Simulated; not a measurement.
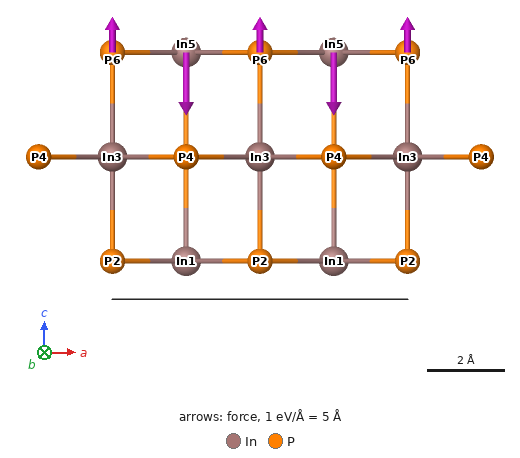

Starting geometry of a slab of composition InP (cut from the Fm-3m phase) with the computed forces as purple arrows. Style: ball-and-stick. Shown: the 2 × 1 repeat of the cell, outlined in the plane, without the vacuum, along the b axis.

Case: clean slab, lower half held. The slab is the (1 0 0) face of InP. 2 atoms are held fixed.

All numbers below come from DFT PBEsol, scalar-relativistic, plane waves, PAW. Settings: plane-wave cutoff 420 eV; k-point mesh 8 × 8 × 1; occupations gaussian; smearing width 0.1 eV; no spin polarisation; dipole correction; atoms relaxed in a fixed cell; force threshold 0.03 eV/Å; at most 70 steps.

Question: What follows when this structure is relaxed?

Answer: It isn't relaxed: the largest force vector, on In5, is 0.33 eV/Å. The atoms end up moving mostly along the starting forces (cosine between the two patterns 0.92). After 2 geometry steps the energy has fallen by 23.4 meV per cell of the calculation. The largest force component left free by the constraints goes from 0.33 to 0.0058 eV/Å. The atom that moves furthest is In5 (0.12 Å along the normal (−c)). By element the largest moves are In 0.12 Å, P 0.04 Å. The cell doesn't change. Near-neighbour distances that change, for instance: P4–In5 2.730 → 2.657 Å, In1–P4 2.730 → 2.686 Å, In3–P6 2.730 → 2.755 Å, P2–In3 2.730 → 2.740 Å. Among the angles between lasting bonds that change: P6–In5–P6 180.0° → 173.6°, In5–P6–In5 180.0° → 173.6°, P4–In5–P6 90.0° → 93.2°. The run took 20 s on 2 threads of Intel(R) Xeon(R) 6975P-C (Granite Rapids), with other jobs on the host, peak memory 0.62 GiB.
